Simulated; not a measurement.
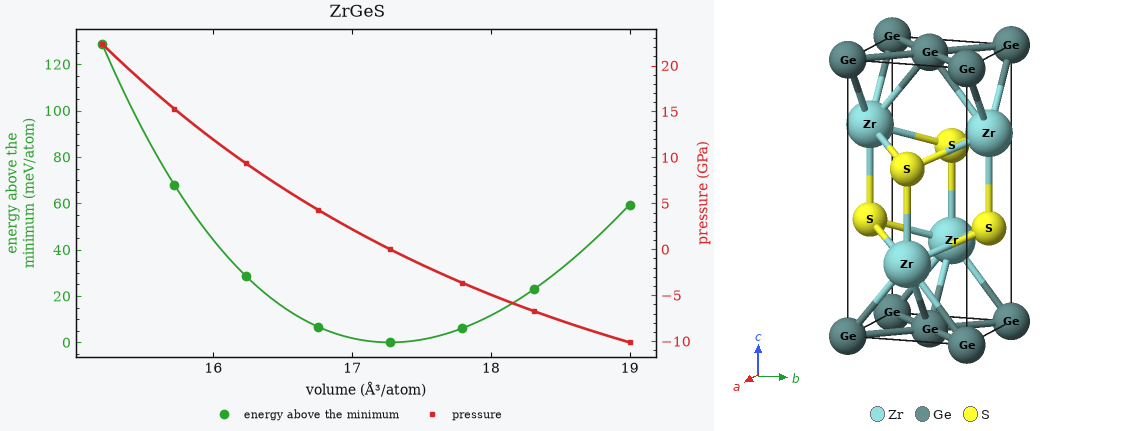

**Figure.** Energy above the minimum and pressure against volume for ZrGeS, space group P4/nmm (No. 129). The conventional cell is drawn beside the plot.

A third-order Birch–Murnaghan fit gives V0 = 17.27 Å³/atom, B0 = 131 GPa and B′ = 4.5. The energy above the minimum is 128.7 meV/atom at volume 15.199 Å³/atom and 59.4 meV/atom at 18.999 Å³/atom; the lowest computed point is at volume 17.272 Å³/atom (0.0 meV/atom). The pressure falls from 22.34 GPa at volume 15.199 Å³/atom to −10.13 GPa at 18.999 Å³/atom, and changes sign near 17.27 Å³/atom. The solid is metallic at every point.

Calculation: third-order Birch-Murnaghan fit to density functional energies at scaled volumes of the given relaxed cell, shape and atoms relaxed at each volume (as far as symmetry leaves them free); energies count from the fitted minimum; plane waves with PAW datasets, Γ-centred k mesh. Level: PBEsol, no spin polarisation.

wave cutoff 420 eV; k mesh 10×10×6; occupations Gaussian; smearing width 0.1 eV.

The given structure:
```cif
data_structure
_symmetry_space_group_name_H-M 'P 1'
_symmetry_Int_Tables_number 1
_cell_length_a 3.6001
_cell_length_b 3.6001
_cell_length_c 7.9958
_cell_angle_alpha 90.000
_cell_angle_beta 90.000
_cell_angle_gamma 90.000
_cell_volume 103.63
loop_
_atom_site_label
_atom_site_type_symbol
_atom_site_fract_x
_atom_site_fract_y
_atom_site_fract_z
_atom_site_occupancy
Zr1 Zr 0.00000 0.50000 0.27654 1
Zr2 Zr 0.50000 0.00000 0.72346 1
Ge1 Ge 0.00000 0.00000 0.00000 1
Ge2 Ge 0.50000 0.50000 0.00000 1
S1 S 0.00000 0.50000 0.62014 1
S2 S 0.50000 0.00000 0.37986 1
```

Wall times with 6 atoms in the input, where recorded: PBEsol fixed-volume relaxation (7 runs), 39 to 55 s each; PBEsol cell relaxation, 74 s. They ran on 2 threads of Arm Neoverse V2 or Intel Xeon Platinum 8488C (Sapphire Rapids). Launch command: `dft run input.yaml --threads 2 --pin off --max-ram 5120MiB --backend cpu --events-out ev --progress --plain --runs-dir out`. Each time covers all that its run computed. The hosts were shared, so the times are rough. The program was a development build.
